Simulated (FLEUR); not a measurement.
# Al2Au (Fm-3m) in FLEUR: notebook, part 2 of 2

FLEUR MaX-R8.1 (later development tree). The steps go on from the part before.

### Step 4. Equation of state, r2SCAN, 17.28 Å³/atom (volume scaled by 0.96)

Changes to inp.xml since step 3:

```diff
@@ -27,3 +27,3 @@
       <xi:include xmlns:xi="http://www.w3.org/2001/XInclude" href="sym.xml"> </xi:include>
-      <bulkLattice scale="0.9795861087">
+      <bulkLattice scale="0.9864848297">
          <bravaisMatrix>
```

Started as:

```sh
> inpgen -f crystal.txt -profile fastHighL
> # inp.xml edited to the form shown
> fleur_MPI
```

Wall time 99 s (1 thread of Arm Neoverse V2, shared host); peak memory 0.09 GiB.

It converged, with:

* Free energy: -531494.1925 eV
* Band gap on the k mesh: none (metal or under the smearing width)
* Valence electrons inside the program's atomic spheres: Au 17.14; Al 8.98 (radii Au 2.34, Al 2.07 bohr)

Caveat: the meta-GGA is that of a development version, with a GGA for the radial functions and cores and without core tails.

### Step 5. Equation of state, r2SCAN, 18.00 Å³/atom

Changes to inp.xml since step 4:

```diff
@@ -27,3 +27,3 @@
       <xi:include xmlns:xi="http://www.w3.org/2001/XInclude" href="sym.xml"> </xi:include>
-      <bulkLattice scale="0.9864848297">
+      <bulkLattice scale="1.0000000000">
          <bravaisMatrix>
```

Started as:

```sh
> inpgen -f crystal.txt -profile fastHighL
> # inp.xml edited to the form shown
> fleur_MPI
```

Run time: 1.8 min. Hardware: 1 thread of Arm Neoverse V2, shared host; peak memory 0.09 GiB.

It converged, with:

```yaml
Free_energy: -531494.2360 eV
Band_gap_on_the_k_mesh: none (metal or under the smearing width)
Valence_electrons_inside_the_program's_atomic_spheres: Au 17.09; Al 8.95 (radii Au 2.34, Al 2.07 bohr)
```

Caveat: the meta-GGA is that of a development version, with a GGA for the radial functions and cores and without core tails.

### Step 6. Equation of state, r2SCAN, 18.72 Å³/atom (volume scaled by 1.04)

Changes to inp.xml since step 5:

```diff
@@ -27,3 +27,3 @@
       <xi:include xmlns:xi="http://www.w3.org/2001/XInclude" href="sym.xml"> </xi:include>
-      <bulkLattice scale="1.0000000000">
+      <bulkLattice scale="1.0131594038">
          <bravaisMatrix>
```

Potentials or basis: all-electron, FLAPW.

Started as:

```sh
> inpgen -f crystal.txt -profile fastHighL
> # inp.xml edited to the form shown
> fleur_MPI
```

Wall time 1.9 min (1 thread of Arm Neoverse V2, shared host); peak memory 0.09 GiB.

The run converged. Its results:

| Quantity | Value |
| --- | --- |
| Free energy | -531494.2140 eV |
| Band gap on the k mesh | none (metal or under the smearing width) |
| Valence electrons inside the program's atomic spheres | Au 17.05; Al 8.92 (radii Au 2.34, Al 2.07 bohr) |

Caveat: the meta-GGA is that of a development version, with a GGA for the radial functions and cores and without core tails.

### Step 7. Equation of state, r2SCAN, 19.08 Å³/atom (volume scaled by 1.06)

Changes to inp.xml since step 6:

```diff
@@ -27,3 +27,3 @@
       <xi:include xmlns:xi="http://www.w3.org/2001/XInclude" href="sym.xml"> </xi:include>
-      <bulkLattice scale="1.0131594038">
+      <bulkLattice scale="1.0196128224">
          <bravaisMatrix>
```

Started as:

```sh
> inpgen -f crystal.txt -profile fastHighL
> # inp.xml edited to the form shown
> fleur_MPI
```

Run time: 1.9 min. Hardware: 1 thread of Arm Neoverse V2, shared host; peak memory 0.09 GiB.

Results (log left out):

```yaml
Free_energy: -531494.1828 eV
Band_gap_on_the_k_mesh: none (metal or under the smearing width)
Valence_electrons_inside_the_program's_atomic_spheres: Au 17.04; Al 8.91 (radii Au 2.34, Al 2.07 bohr)
```

Caveat: the meta-GGA is that of a development version, with a GGA for the radial functions and cores and without core tails.

### Step 8. Equation of state, r2SCAN

Potentials or basis: all-electron, FLAPW.

This step only gathers the single runs of the series.

What came out:

```
Equilibrium volume : 18.09 Å³/atom
Bulk modulus       : 118 GPa
```

Energy against volume, from the lowest point:
```tsv
volume (Å³/atom)	energy (meV/atom)
16.920	31.67
17.280	14.51
18.000	0.00
18.720	7.34
19.080	17.73
```

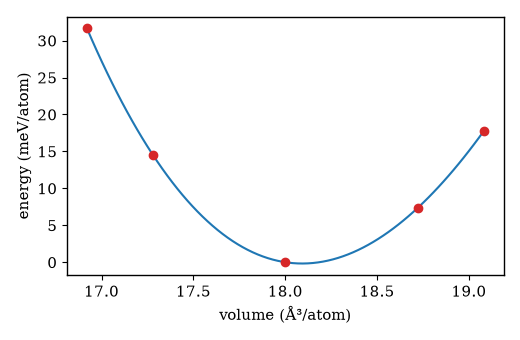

Energy against volume with the fitted curve.

Caveat: the meta-GGA is that of a development version, with a GGA for the radial functions and cores and without core tails. Spin-orbit coupling is left out, which matters for the levels of Au.
